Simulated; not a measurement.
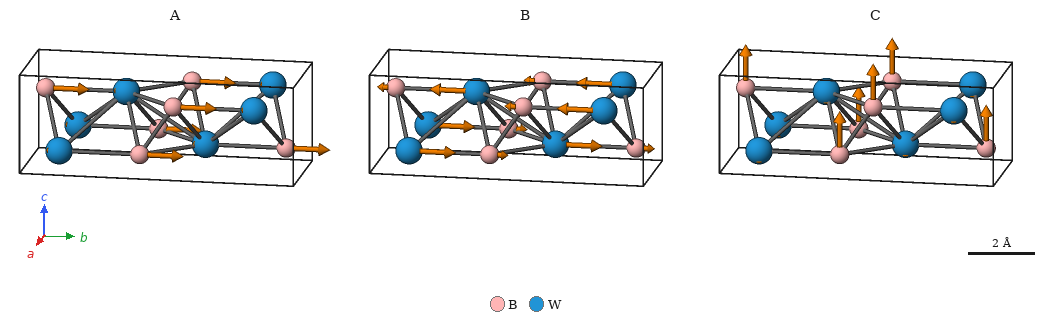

Modes of crystalline BW, space group Cmcm (No. 63), at the zone centre. Displacements are drawn as orange arrows; their common scale and sign are arbitrary. A ball-and-stick model of the conventional cell (2 times the calculation's cell), seen slightly off an axis. Lengths and directions refer to the drawn axes.

All numbers below come from an electronic-structure code, DFT PBE, scalar-relativistic, plane waves, PAW.

The frequencies depend somewhat on the k-mesh and the smearing.

### Which are infrared-active and which Raman-active?

A is B₂u, infrared-active by symmetry (465 cm⁻¹). B is A_g, Raman-active by symmetry (200 cm⁻¹). C is B₁u, infrared-active by symmetry (480 cm⁻¹). The crystal has a centre of inversion, so no mode is both. In a metal the free carriers screen the infrared response.

Timing: the PBE phonon run behind this took 4.6 min of wall time on one thread of Arm Neoverse V1, with a peak memory of 1.5 GiB. The host was shared, so the time is rough. The program was a development build.
